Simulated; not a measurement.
# NiPt (R-3m): settings compared

The runs below take NiPt through single point, relaxation of cell and atoms, with r2SCANh, r2SCAN50, HF.

All numbers are computed with an electronic-structure code; they aren't measurements. Logs are shortened: lines on timing, memory, paths and dates and some standing lists are left out, and cuts for length are marked.

## (1) The structure

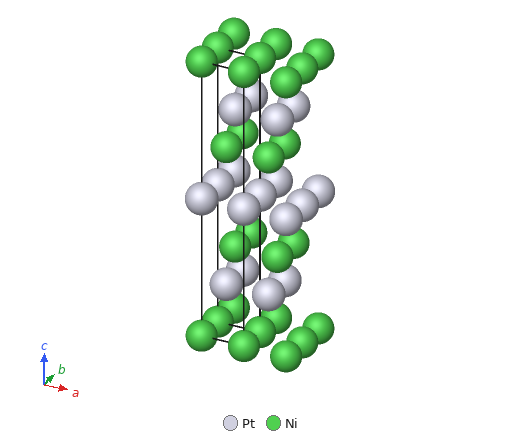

The structure, seen slightly off an axis (platinum light grey, nickel green).

The cell comes from a database or a generator and needn't be the stable form of this composition.

## (2) Single point, r2SCANh, collinear spin, ferromagnetic start

The input, input:

```
crystal:
  lattice:
    - [1.3535998424, 0.7815012334, 4.2296453483]
    - [-1.3535998424, 0.7815012334, 4.2296453483]
    - [0.0, -1.5630024668, 4.2296453483]
  atoms:
    - { symbol: Pt, position: [0.5, 0.5, 0.5] }
    - { symbol: Ni, position: [0.0, 0.0, 0.0], spin: 1.0 }
hamiltonian:
  xc: r2scanh
  pseudopotentials: { kind: paw }
magnetization:
  spin_polarized: true
kpoints:
  mp_grid: { grid: [6, 6, 6] }
scf:
  occupations: { method: fermi_dirac, width: 0.05 }
output:
  forces: true
  stress: true
  eigenvalues: true
```

Potentials or basis: built-in PAW.

What it wrote:

```text
Warning: output.stress: scf.convergence.dr2_threshold = 1e-7 eV (the SCF's general default) is looser than the 2e-10 eV advised for a printed stress (1e-10 eV for each atom of the cell: 2). What an SCF threshold leaves in a stress goes as its square root, and in the free energy as the threshold itself, and one threshold admits the most on a small cell: of the crystals measured, under no hybrid functional and no lock of the moments, on runs that ended without the residual-converged pass, on stresses that held no estimate of that error, the worst erred by over 100 MPa in a component at 1e-7 eV an atom and by under 5 at 1e-10. Set scf.convergence.dr2_threshold to 2e-10 eV or tighter. The threshold is an SCF's pass mark: one that does not reach it within its budget of iterations ends unconverged, or closes short of it on a stop that the run arms, and scf.convergence.dr2_threshold's page says what that costs each kind of run
Warning: output.stress: scf.exx.energy_threshold = 1e-6 eV is looser than the 2e-8 eV advised for a stress under a hybrid functional (1e-8 eV for each atom of the cell: 2). Every SCF of the exchange loop can meet its threshold on dr2 while the loop round them stops early: no threshold on dr2 bounds what that leaves in the stress. Set scf.exx.energy_threshold to 2e-8 eV or tighter. The threshold is the loop's pass mark: a loop that does not reach it within its budget of cycles ends unconverged, and scf.exx.energy_threshold's page has the law
basis.fft_grid_basis auto: the FFT boxes are laid along the combinations [[1, 0, -1], [0, 1, -1], [0, 0, 1]] of the cell's own vectors, 2.707, 2.707 and 4.509 Å long. The dense box has 20×20×36 points. Along the cell's own vectors, as sized, it would have 36×36×36, 3.24 times as many. Of the 12 symmetry operations that the crystal satisfies within crystal.symmetry.tolerance (time reversal apart; of a slab, those that keep its plane) the dense box along the cell's own vectors carries 12, and the one as laid loses 8 of those. basis.fft_grid_basis: typed keeps the cell's own vectors: state it where this run's energies or levels are differenced outside the engine with another run's, or held beside a run that keeps those vectors.
GPUs: using 1 of 1 available (devices: 1).
Engine: dft, x86_64-unknown-linux-gnu
Pseudopotentials: kind: paw
Pseudopotential: Pt, paw, valence charge 18, recommended cutoff 500 eV (meta_gga), Pt.paw
Pseudopotential: Ni, paw, valence charge 18, recommended cutoff 500 eV (meta_gga), Ni.paw
Functional definition: r2SCANh
  parameter a = 0.1
  parameter k0 = 0.174
  parameter k1 = 0.065
  parameter a1 = 4.9479
  exchange = (1 - a)*r2scan_x(k0 = k0, k1 = k1, a1 = a1) + a*exact_x
  correlation = r2scan_c
device memory: the entry about to start is reckoned to put 1.2 GiB on a device that reports 47.2 GiB free (of which the cap on the GPU budget leaves the run 18.0 GiB)
GPU FFT provider: cuFFT
GPU libraries: cuBLAS 13.8.2, cuFFT 12.4.0, cuSOLVER 12.3.4
Crystal: 2 atoms, lattice volume = 26.846 Å³
Basis set: ecut = 500 eV, 675 PW (Γ), FFT grids on a1−a3, a2−a3, a3, exchange–correlation on 80×80×144 points (64 copies of the dense FFT grid, shifted against one another)
Bands: 23, of which v1, the nominal top of the filled ones, is band 18 counted from 1 (17 counted from 0)
Symmetry: 12 space group operations
Space group: R-3m (ITA 166), of the structure as read, at distance tolerance 3.0e-5 Å
Magnetic group: BNS 166.97 (UNI 1327), of the structure as read, at distance tolerance 3.0e-5 Å
k-points: 32 of 216
Non-local potential: Pt, projectors of the file, l = 0: 3, l = 1: 2, l = 2: 2, l = 3: 1
Non-local potential: Ni, projectors of the file, l = 0: 3, l = 1: 2, l = 2: 3, l = 3: 1
PAW form: soft (Blöchl's): semilocal exchange-correlation on the pseudo side does not see the compensation charge
PAW frozen core: Pt, regenerated for the run's functional, and the local potential with it (the file was generated under x = pbe(κ = 0.804, μ = 0.2195149727645171), c = pbe(β = 0.06672455060314922))
PAW frozen core: Ni, regenerated for the run's functional, and the local potential with it (the file was generated under x = pbe(κ = 0.804, μ = 0.2195149727645171), c = pbe(β = 0.06672455060314922))
PAW one-centre angular grid: Pt, 590 points (default); XC on 160 Gauss nodes
PAW one-centre angular grid: Ni, 590 points (default); XC on 160 Gauss nodes
Initial density: superposition of atomic densities (chi_scale 0.1, normalization cell)
Starting moments: Σ|m| = 1 μB on 1 of 2 sites
Initial wavefunctions: pseudopotential atomic-orbital guess
GPU buffer pool allocated for 14400 grid points (all kernels)
GPU transforms: local potential and band sums: pruned to the plane-wave sphere, on 20×20×36
Functional: x = r2scan, c = r2scan; τ floored in thin density (d = 2e-4 eV/Å³), warm-up for x = 0.9 r2scan + 0.1 exact, c = r2scan; τ floored in thin density (d = 2e-4 eV/Å³)
[... 77 lines left out ...]
SCF iter  10: F=—  HF=-18379.958234 eV  |F-HF|=—  |Δ(HF+E_count)|=   1.79e-7  Δρ=2.83e-6 (↑2.83e-6 ↓2.45e-6)  dr2=1.34e-8  dr2_τ=2.09e-11  dr2_m=6.61e-10  M=1.133 μB ∫|m|=1.530 μB  β_m=0.90  ethr=3.29e-11  ⟨swp⟩=3.9  Hψ=3672  notcnv=0  defer=3
SCF iter  11: F=-18379.958234 eV  HF=-18379.958234 eV  |F-HF|=6.66e-10  |Δ(HF+E_count)|=   4.28e-8  Δρ=1.27e-6 (↑1.27e-6 ↓1.22e-6)  dr2=2.12e-9  dr2_τ=5.52e-12  dr2_m=1.41e-10  M=1.133 μB ∫|m|=1.530 μB  ethr=5.13e-12  ⟨swp⟩=4.2  Hψ=3878  notcnv=0  defer=3
SCF 3 converged in 11 iterations: F = -18379.958234 eV  dr2 = 2.12e-9
  Residual-converged pass: ⟨swp⟩=2.3  Hψ=2207  notcnv=0  max |occ|·‖R‖ = 2.4e-6 eV (tolerance 2.4e-6 eV)  dr2=2.12e-9  dr2_τ=5.52e-12  dr2_m=1.41e-10  dr2_onsite=6.73e-11  max |Δocc| = 2.2e-13
hybrid outer 2: dexx = +6.033e-4 eV, tail = 2.30e-6 eV, Δε = 1.27e-1 eV (about 1.00e-2 eV left of the loop's levels)
GPU FFT provider: cuFFT
GPU libraries: cuBLAS 13.8.2, cuFFT 12.4.0, cuSOLVER 12.3.4
GPU buffer pool allocated for 14400 grid points (all kernels)
GPU transforms: local potential and band sums: pruned to the plane-wave sphere, on 20×20×36
Exchange kernel: α = 0.1000, full range, Wigner–Seitz truncation, v(0) = 10799.5747 eV·Å³, q-mesh 6×6×6, nearest image of the exchange supercell L = 16.24 Å, pair-density grid 18×18×32, without the augmentation charges, whose exchange is taken in its separable form by FFT convolution over the k-point mesh (the finest that the files' search goes to), smooth part of the exact exchange by density-matrix convolution in up to 2.70 GiB of GPU memory as planned if the GPU has room (build and FFT work areas not counted)
Frozen-core exchange: fock
SCF iter   1: F=—  HF=-18379.958243 eV  |F-HF|=—  |Δ(HF+E_count)|=         —  Δρ=6.57e-6 (↑4.67e-6 ↓6.57e-6)  dr2=3.96e-8  dr2_τ=3.79e-10  dr2_m=6.22e-9  M=1.133 μB ∫|m|=1.530 μB  β_m=0.30  ethr=3.77e-9  ⟨swp⟩=2.8  Hψ=3001  notcnv=0
preconditioner: auto → Kerker (q_TF=auto, 2.865 Å⁻¹)  [metal: Δε(μ)=0.112 eV  Ē_g=12.008 eV  σ=0.050 eV  W_gap=0.47  n_scr=14 (ndim 8)  ℏωp=32.1 eV  f_vac=0.000  D(μ)=0.23/eV (n_scr^D=0)]
spin=Collinear: Kerker preconditioning applied to the charge; magnetization (m = ρ↑ − ρ↓) channel mixes plain (no charge-response kernel on spin).
SCF iter   2: F=—  HF=-18379.958243 eV  |F-HF|=—  |Δ(HF+E_count)|=   6.07e-8  Δρ=6.07e-6 (↑4.15e-6 ↓6.07e-6)  dr2=3.17e-8  dr2_τ=7.35e-11  dr2_m=5.21e-9  M=1.133 μB ∫|m|=1.530 μB  β_m=0.65  ethr=6.47e-12  ⟨swp⟩=4.1  Hψ=4105  notcnv=0  defer=1
SCF iter   3: F=—  HF=-18379.958244 eV  |F-HF|=—  |Δ(HF+E_count)|=   1.45e-7  Δρ=3.19e-6 (↑1.22e-6 ↓3.19e-6)  dr2=2.73e-9  dr2_τ=1.56e-10  dr2_m=9.01e-10  M=1.132 μB ∫|m|=1.530 μB  β_m=0.66  ethr=5.36e-12  ⟨swp⟩=4.3  Hψ=4461  notcnv=0
SCF iter   4: F=-18379.958244 eV  HF=-18379.958244 eV  |F-HF|=6.55e-11  |Δ(HF+E_count)|=   6.33e-9  Δρ=1.74e-6 (↑1.74e-6 ↓1.04e-6)  dr2=1.03e-9  dr2_τ=1.34e-11  dr2_m=3.06e-10  M=1.132 μB ∫|m|=1.530 μB  ethr=2.15e-12  ⟨swp⟩=4.0  Hψ=4045  notcnv=0
SCF 4 converged in 4 iterations: F = -18379.958244 eV  dr2 = 1.03e-9
  Residual-converged pass: ⟨swp⟩=2.0  Hψ=1930  notcnv=0  max |occ|·‖R‖ = 1.4e-6 eV (tolerance 1.4e-6 eV)  dr2=1.03e-9  dr2_τ=1.34e-11  dr2_m=3.06e-10  dr2_onsite=4.20e-10  max |Δocc| = 3.4e-14
hybrid outer 3: dexx = +5.088e-7 eV, tail = 1.03e-8 eV, Δε = 7.30e-3 eV (about 1.93e-3 eV left of the loop's levels), ΔF = 1.01e-28 eV/Å (tail 2.68e-29)
this state was not tested for a lower state beside it, because the functional holds exact exchange (a hybrid, or Hartree-Fock), whose exchange loop this test does not read (fock_operator); the stability check (scf.self_checks: high) cannot read this state: a pseudopotential is PAW: the check reads norm-conserving sets alone
hybrid SCF converged: 3 outer / 28 inner (+19 warm-up), last move |dexx| = 5.09e-7 eV, tail = 1.03e-8 eV
Magnetization: 1.1323 μB (18.5662 up, 17.4338 down)
Absolute magnetization: 1.5306 μB (∫|ρ↑−ρ↓|, with the PAW one-centre terms)
Spin contamination: 0.1390 ħ² per cell (⟨S²⟩ above its minimum at these occupations)
Per-site moments (μB) at R_I (Å): [(0.1366195363401236, 1.0847614118079374), (1.1508714746023532, 1.0847614118079374)]
Free energy (F): -18379.958244 eV
Frozen-core exchange: fock
Harris-Foulkes:  -18379.958244 eV  (|F-HF|=6.55e-11)
Internal energy: -18379.956407 eV  (E = F + TS)
E sigma→0 (E₀):  -18379.957325 eV
Entropy (-TS):   -0.001836 eV (-0.918 meV/atom)
Fermi energy:    20.311188 eV
--- Per-component energies (eV) ---
  E_band       = -512.128977
  E_kinetic    = 918.748908
  E_local      = -5096.149888  (includes V_loc(G=0)·N_el)
  E_nonlocal   = 847.012336
  E_hartree    = 2074.254751
  E_xc         = -299.150362
  E_vxc        = -411.400357  (∫ρ·V_xc dr)
  E_exx        = -70.075674  (= α·E_x^exact, valence–valence)
  E_paw        = -11084.603759  (= ΣΔE_a)
  E_vpaw       = -805.316658  (= ΣTr[D̂ρ^β])
  E_aug_tail   = 0.000386  (compensation charges beyond the density's cutoff)
  E_vtau       = 26.619267  (kinetic-family band-sum trace: ∫τ·v_τ [+ j·A + Jᵃ·Aᵃ] dr)
  E_ewald      = -5668.621671
  E_core_change = -1.371434  (= ΣΔE_core)
  E_smearing   = -0.001836  (= −TS)
  E_closure    = 0.000000  (closes the sum)
  Σ components = -18379.958244   (vs F -18379.958244, Δ=3.64e-12)
--- Forces (eV/Å), atoms counted from 1 ---
  atom   1  Pt    -0.00000000     0.00000000     0.00000000
  atom   2  Ni    -0.00000000     0.00000000    -0.00000000
  max |Σ_I F_I| component: 9.68e-29 eV/Å
--- Stress (GPa, compression-positive) ---
       -2.333637       0.000000       0.000000
        0.000000      -2.333637      -0.000000
        0.000000      -0.000000       2.900603
  P = ⅓ Tr σ = -0.5889 GPa (-5.889 kbar)
--- Band table (eV; the first three rows and the last of 64) ---
  k-point 0 ↑: bands = ["-90.1972", "-82.0893", "-48.6606", "-48.6312", "-48.6312", "-35.2568", "-35.0156", "-35.0156", "9.6823", "13.0051", "15.4332", "15.4332", "15.8998", "15.8998", "16.5062", "17.3730", "17.3730", "19.0292", "19.0292", "20.4053", "27.1101", "36.8096", "39.9442"]
  k-point 1 ↑: bands = ["-90.1955", "-82.0801", "-48.6585", "-48.6474", "-48.6354", "-35.2414", "-35.1532", "-35.0494", "10.7580", "13.6726", "15.1083", "15.5315", "15.7073", "16.4395", "16.6033", "16.7191", "17.3021", "17.6581", "18.7112", "23.2645", "27.5210", "35.6243", "38.4730"]
  k-point 2 ↑: bands = ["-90.1920", "-82.0609", "-48.6800", "-48.6542", "-48.6440", "-35.4216", "-35.2094", "-35.1162", "12.6941", "14.2184", "14.7388", "15.2310", "16.0203", "16.0679", "16.3884", "17.2293", "18.0442", "18.3109", "19.2223", "25.5600", "28.6538", "30.5470", "34.6286"]
  k-point 31 ↓: bands = ["-87.9733", "-81.9611", "-46.4488", "-46.3957", "-46.3957", "-35.0018", "-34.8839", "-34.8839", "10.9046", "13.0527", "15.7086", "16.1407", "16.1407", "16.9826", "17.5382", "17.5382", "18.5991", "18.5991", "20.9707", "20.9707", "34.0396", "37.3507", "37.7793"]
```

It took 50 s on 1 × NVIDIA H100 80GB HBM3 with 2 threads of AMD EPYC 7R13 (Zen 3), shared host; peak memory 2.5 GiB.

Results:

| Item | Value |
| --- | --- |
| Free energy | -18379.9582 eV |
| Pressure | -0.6 GPa |
| Band gap on the k mesh | none (metal or under the smearing width) |
| Net moment | 1.13 μB per cell |
| Absolute moment | 1.53 μB per cell |
| Site moments | Pt +0.14; Ni +1.15 μB |

Levels at points of the mesh, in eV from the Fermi level:
Spin up:
| k point | band 17 | band 18 | band 19 | band 20 | band 21 | band 22 |
| --- | --- | --- | --- | --- | --- | --- |
| (0.00, 0.00, 0.00) | -2.94 | -1.28 | -1.28 | 0.09 | 6.80 | 16.50 |
| (0.00, 0.00, -0.50) | -2.70 | 0.42 | 1.16 | 3.93 | 7.31 | 9.86 |
| (0.00, -0.50, -0.50) | -1.27 | -0.63 | 0.45 | 2.30 | 6.05 | 9.81 |
| (-0.50, -0.50, -0.50) | -3.38 | -3.38 | -1.84 | -1.84 | 13.68 | 17.02 |
Spin down:
```tsv
k point	band 14	band 15	band 16	band 17	band 18	band 19	band 20	band 21	band 22	band 23
(0.00, 0.00, 0.00)	-2.83	-2.83	-1.97	-1.97	-0.43	1.52	1.52	7.13	16.48	19.12
(0.00, 0.00, -0.50)	-2.67	-2.09	-2.06	0.57	0.99	1.60	3.98	8.06	9.86	13.25
(0.00, -0.50, -0.50)	-1.49	-1.29	-1.01	0.53	1.54	1.82	1.95	6.70	10.04	12.67
(-0.50, -0.50, -0.50)	-3.33	-2.77	-2.77	-1.71	-1.71	0.66	0.66	13.73	17.04	17.47
```

Caveat: the k mesh is coarse (spacing up to 0.45 Å⁻¹), so the values aren't converged, least of all with exact exchange; the magnetic or orbital state may not be the lowest; the PAW data sets come from PBE, with cores solved anew for the run's functional, which leaves a small shift of forces and pressure; the thresholds are loose for stress. The run has no spin-orbit coupling, so splittings on Pt are missing.

## (3) Single point, r2SCAN50, collinear spin, ferromagnetic start

input, as its differences from that of step 2:

```diff
@@ -9,3 +9,3 @@
 hamiltonian:
-  xc: r2scanh
+  xc: r2scan50
   pseudopotentials: { kind: paw }
```

Potentials or basis: built-in PAW.

Wall time 44 s (1 × NVIDIA H100 80GB HBM3 with 2 threads of AMD EPYC 7R13 (Zen 3), shared host); peak memory 2.5 GiB.

It converged, with:

```yaml
Free_energy: -18371.2805 eV
Pressure: 1.7 GPa
Band_gap_on_the_k_mesh: none (metal or under the smearing width)
Net_moment: 1.11 μB per cell
Absolute_moment: 2.09 μB per cell
Site_moments: Pt +0.04; Ni +1.40 μB
```

Stress tensor (GPa, compression positive):
```
-2.03  0.00  0.00
 0.00 -2.03  0.00
 0.00  0.00  9.26
```

Levels at points of the mesh, in eV from the Fermi level:
Spin up:
| k point | band 15 | band 16 | band 17 | band 18 | band 19 | band 20 | band 21 | band 22 | band 23 |
| --- | --- | --- | --- | --- | --- | --- | --- | --- | --- |
| (0.00, 0.00, 0.00) | -7.31 | -5.39 | -5.39 | -2.65 | -2.65 | 1.05 | 8.83 | 18.72 | 22.04 |
| (0.00, 0.00, -0.50) | -7.21 | -5.48 | -4.10 | 1.24 | 1.45 | 5.80 | 9.15 | 12.43 | 15.16 |
| (0.00, -0.50, -0.50) | -5.63 | -3.35 | -3.12 | -0.45 | 1.26 | 3.85 | 8.21 | 12.18 | 15.05 |
| (-0.50, -0.50, -0.50) | -6.93 | -6.04 | -5.69 | -5.69 | -3.04 | -3.04 | 15.85 | 19.28 | 19.96 |
Spin down:
| k point | band 15 | band 16 | band 17 | band 18 | band 19 | band 20 | band 21 | band 22 |
| --- | --- | --- | --- | --- | --- | --- | --- | --- |
| (0.00, 0.00, 0.00) | -5.36 | -3.58 | -3.58 | -1.50 | 5.60 | 5.60 | 8.90 | 18.64 |
| (0.00, 0.00, -0.50) | -4.27 | -2.02 | 1.34 | 1.97 | 5.20 | 5.63 | 11.02 | 12.05 |
| (0.00, -0.50, -0.50) | -4.04 | -2.13 | 1.32 | 2.60 | 4.52 | 6.11 | 9.66 | 12.22 |
| (-0.50, -0.50, -0.50) | -5.63 | -5.63 | -3.23 | -3.23 | 4.80 | 4.80 | 15.62 | 19.28 |

Caveat: the k mesh is coarse (spacing up to 0.45 Å⁻¹), so the values aren't converged, least of all with exact exchange; the magnetic or orbital state may not be the lowest; the pressure holds a Pulay correction of +0.6 GPa for the finite cutoff; the PAW data sets come from PBE, with cores solved anew for the run's functional, which leaves a small shift of forces and pressure; the thresholds are loose for stress. The run has no spin-orbit coupling, so splittings on Pt are missing.

## (4) Single point, HF, collinear spin, ferromagnetic start

input, as its differences from that of step 3:

```diff
@@ -9,3 +9,3 @@
 hamiltonian:
-  xc: r2scan50
+  xc: hf
   pseudopotentials: { kind: paw }
```

Wall time 87 s (1 × NVIDIA H100 80GB HBM3 with 2 threads of AMD EPYC 7R13 (Zen 3), shared host); peak memory 2.4 GiB.

It converged, with:

```
Free energy            : -18192.3815 eV
Pressure               : 29.5 GPa
Band gap on the k mesh : none (metal or under the smearing width)
Net moment             : 1.11 μB per cell
Absolute moment        : 2.59 μB per cell
Site moments           : Pt +0.08; Ni +1.52 μB
```

Stress tensor (GPa, compression positive):
```
25.88  0.00  0.00
 0.00 25.88  0.00
 0.00  0.00 36.80
```

Levels at points of the mesh, in eV from the Fermi level:
Spin up:
```
              k point  band 15  band 16  band 17  band 18  band 19  band 20  band 21  band 22  band 23
   (0.00, 0.00, 0.00)   -11.24    -8.43    -8.43    -5.46    -5.46     1.95    10.74    21.06    24.43
  (0.00, 0.00, -0.50)   -11.13    -8.10    -6.98    -1.15     1.96     7.41    11.06    15.01    17.30
 (0.00, -0.50, -0.50)   -10.15    -6.39    -6.12    -0.44     0.73     5.46    10.20    14.50    17.45
(-0.50, -0.50, -0.50)    -8.92    -8.59    -8.59    -8.59    -5.81    -5.81    18.10    21.65    22.66
```
Spin down:
```csv
k point,band 14,band 15,band 16,band 17,band 18,band 19,band 20,band 21,band 22,band 23
"(0.00, 0.00, 0.00)",-8.19,-8.19,-6.49,-6.49,-3.97,10.40,10.70,10.70,20.76,22.58
"(0.00, 0.00, -0.50)",-8.65,-7.34,-3.30,1.35,2.57,6.83,10.23,14.07,14.32,17.14
"(0.00, -0.50, -0.50)",-8.49,-7.20,-4.76,1.34,2.78,7.38,11.48,12.48,15.06,16.38
"(-0.50, -0.50, -0.50)",-8.70,-8.31,-8.31,-6.21,-6.21,9.72,9.72,17.32,21.51,22.30
```

Caveat: the k mesh is coarse (spacing up to 0.45 Å⁻¹), so the values aren't converged, least of all with exact exchange; the magnetic or orbital state may not be the lowest; so large a pressure means that the cell lies far from this level's equilibrium, or that cutoff or potentials fall short; the pressure holds a Pulay correction of +1.6 GPa for the finite cutoff; the PAW data sets come from PBE, with cores solved anew for the run's functional, which leaves a small shift of forces and pressure; the thresholds are loose for stress.

[end of part 1 of 2]
